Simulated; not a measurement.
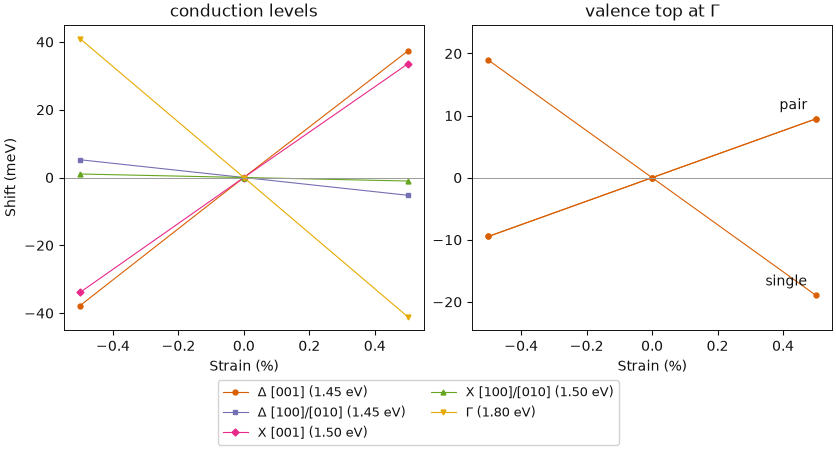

Shifts of the lowest conduction level at the points named, against the centre of the valence top at Γ (unstrained energies in the legend), and the splitting of that top about its centre. Directions are on the cubic axes. Δ is the valley on the line from Γ to X.

System: zincblende GaP, space group F-43m (No. 216), 2 atoms in the primitive cell, in a cell relaxed beforehand; cubic a = 5.439 Å. Here the cell is stretched along z by ±0.5 %, with x and y held, and the atoms are carried along without relaxing. Method: PBEsol, all-electron LAPW, no spin polarisation, no spin-orbit coupling, 8×8×8 k mesh, fixed occupations.

**How fast does each conduction level move?**

For each 1 % of strain: +75 meV at Δ [001], −10 meV at Δ [100]/[010], +67 meV at X [001], −2 meV at X [100]/[010] and −82 meV at Γ.

**What shear deformation potential follows for the Δ valleys?**

For the Δ valleys E[001] − E[100] = Ξu (εzz − εxx), and the splitting is +85 meV for 1 %, so Ξu = 8.5 eV.

**What shear deformation potential follows for the X levels?**

For the X levels E[001] − E[100] = Ξu (εzz − εxx), and the splitting is +69 meV for 1 %, so Ξu = 6.9 eV.

**How does the valence top split?**

The threefold valence top splits at 57 meV for each 1 % of strain; under tension the single level lies below the pair. With E(single) − E(pair) = 3b (εzz − εxx), b = −1.89 eV.

Measured GaP has its conduction bottom near X; the order of its valleys hangs on the functional and the volume. LDA, GGA and most meta-GGA functionals understate gaps. Spin-orbit coupling, left out here, splits this threefold top even without strain.

Cost: 3 timed runs behind this (inputs of 2 atoms) took 15 to 28 s of wall time each, on one thread of Arm Neoverse V1. Launch command: `dft run input.yaml --threads 1 --pin off --max-ram 3072MiB --backend cpu --events-out ev --progress --plain --runs-dir out`. The hosts were shared, so the times are rough. The program was a development build.
